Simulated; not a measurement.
A series of calculations on Ru

**1. Relaxation**

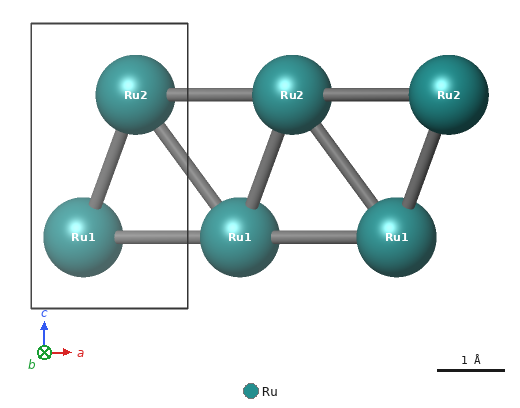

This is the input geometry for a relaxation of crystalline Ru (set up in P6_3/mmc). A ball-and-stick model of the cell of the calculation, repeated 3 × 1 × 1 with one cell outlined, seen along the b axis.

Method: DFT PBEsol, scalar-relativistic, plane waves, PAW.

Input file:
```yaml
crystal:
  lattice:
    - [2.7078263433, 0.0, 0.0]
    - [-1.3539131716, 2.3450464023, 0.0]
    - [0.0, 0.0, 4.26810178]
  atoms:
    - { symbol: Ru, position: [0.33333333, 0.66666667, 0.25] }
    - { symbol: Ru, position: [0.66666667, 0.33333333, 0.75] }
basis:
  ecutwfc: 420
kpoints:
  mp_grid: { grid: [18, 18, 10] }
hamiltonian:
  xc: pbesol
scf:
  occupations: { method: gaussian, width: 0.1 }
output:
  forces: true
  stress: true
  eigenvalues: true
relax:
  adjacent_minimum: "off"
  f_tol: 0.005
  max_steps: 80
  cell: { stress_tol: 0.05 }
```

Launched with:
```bash
dft run input.yaml --threads 1 --pin off --max-ram 2560MiB --backend cpu --events-out ev --progress --plain --runs-dir out
```

### Predict the outcome.

The energy falls by 4.3 meV per atom in 2 accepted moves (4 points after the start). All forces vanish by symmetry, so only the cell relaxes. Pressure: −5.73 GPa at the start and 0.02 GPa at the end. The line search rejected the trial step at point 1 of the run, counted from 0. The SCF was repeated once at an unchanged geometry on a basis and grid sized afresh for the cell, which shifted the energy by 0.1 meV per atom at most. The atoms keep their places relative to the cell (all moves are under 0.005 Å). The volume changes by −1.7 %, with a = b 2.708 → 2.689 Å (−0.7 %), c 4.268 → 4.252 Å (−0.4 %). Among the contacts that change: Ru1–Ru1 2.708 → 2.689 Å, Ru1–Ru2 2.645 → 2.633 Å. The space group stays P6_3/mmc (No. 194). The run took 60 s on 1 thread of Intel(R) Xeon(R) Processor @ 2.50GHz (Skylake/Cascade Lake), with other jobs on the host, peak memory 0.41 GiB.

Step by step:

```tsv
step	E − E(0), meV/atom	pressure, GPa	volume, Å³/atom	note
0	0.00	-5.73	13.551	
1	1.31	7.10	13.059	rejected
2	-4.38	-0.23	13.327	
3	-4.39	0.01	13.318	
4	-4.32	0.02	13.318	same geometry, new basis
```

**2. A change**

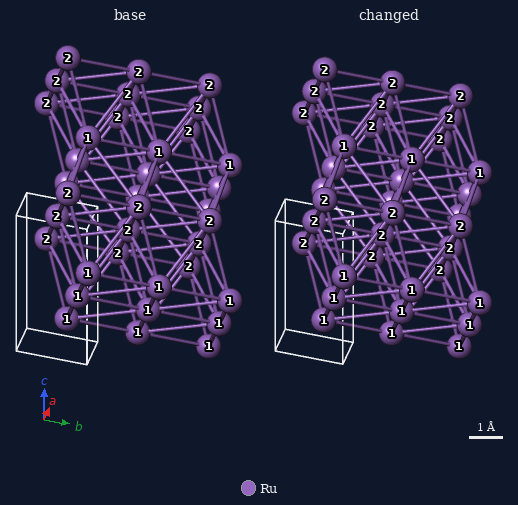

Left: solid Ru (set up in P6_3/mmc). Right: the same structure after one change, at the same scale. The picture is a ball-and-stick view of the cell of the calculation, repeated 3 × 3 × 2 with one cell outlined, seen from a free direction.

These are results of DFT PBEsol, scalar-relativistic, plane waves, PAW, not measurements. Settings: plane-wave cutoff 420 eV; k-point mesh 18 × 18 × 10; occupations gaussian; smearing width 0.1 eV; no spin polarisation.

The crystal is put under a hydrostatic pressure of 60 GPa. Cell and atoms are relaxed at that pressure.

### What does the change do?

Energy change: +264 meV per atom. Pressure: 0.0 GPa before, 60.0 GPa after. Cell: a = b 2.689 → 2.573 Å (−4.3 %), c 4.252 → 4.087 Å (−3.9 %). Volume −12.0 %. No atom moves by more than 0.005 Å relative to the cell. Among the bonded contacts that change: Ru–Ru 2.689 → 2.573 Å, Ru–Ru 2.633 → 2.527 Å. The space group stays P6_3/mmc (No. 194).

**3. Series**

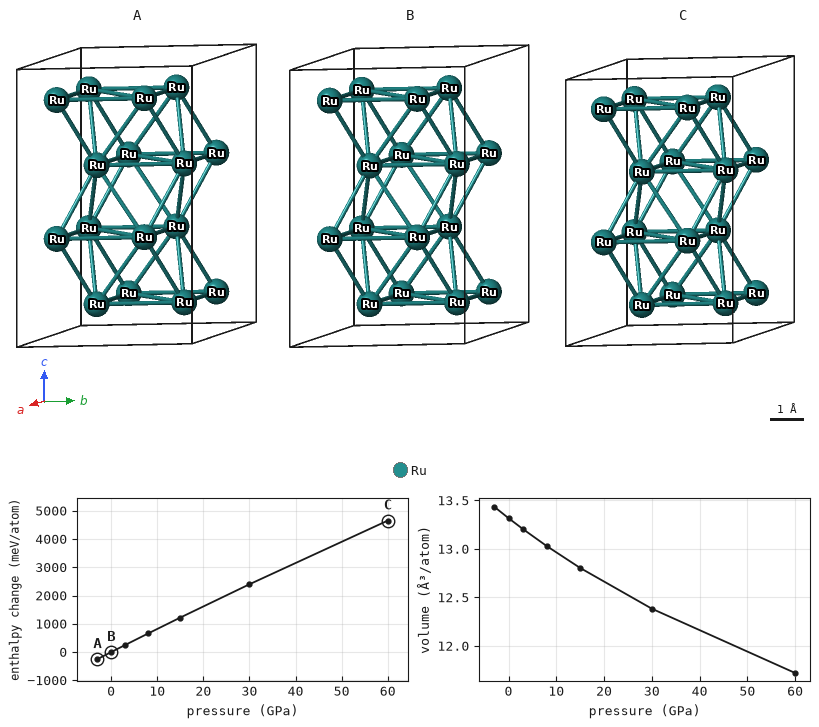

Members of a series of calculations on crystalline Ru (set up in P6_3/mmc), marked on the first curve. Style: ball-and-stick. Shown: the cell of the calculation, repeated to show the pattern, slightly off an axis.

The calculation used DFT PBEsol, scalar-relativistic, plane waves, PAW. (plane-wave cutoff 420 eV; k-point mesh 18 × 18 × 10; occupations gaussian; smearing width 0.1 eV; no spin polarisation)

Q: How does the crystal respond to pressure?

A: The structure is relaxed at several pressures. A (pressure −3.0 GPa): enthalpy change −250 meV/atom, volume 13.44 Å³ per atom. B (pressure 0.0 GPa): enthalpy change 0.0 meV/atom, volume 13.32 Å³ per atom. C (pressure 60.0 GPa): enthalpy change 4654 meV/atom, volume 11.72 Å³ per atom. The rest compares A with C. The drawn cell changes as follows: a = b 5.396 → 5.147 Å (−4.6 %), c 8.527 → 8.175 Å (−4.1 %); the volume changes by −12.8 %. Some distances before and after: Ru–Ru 2.698 → 2.573 Å, Ru–Ru 2.640 → 2.527 Å.
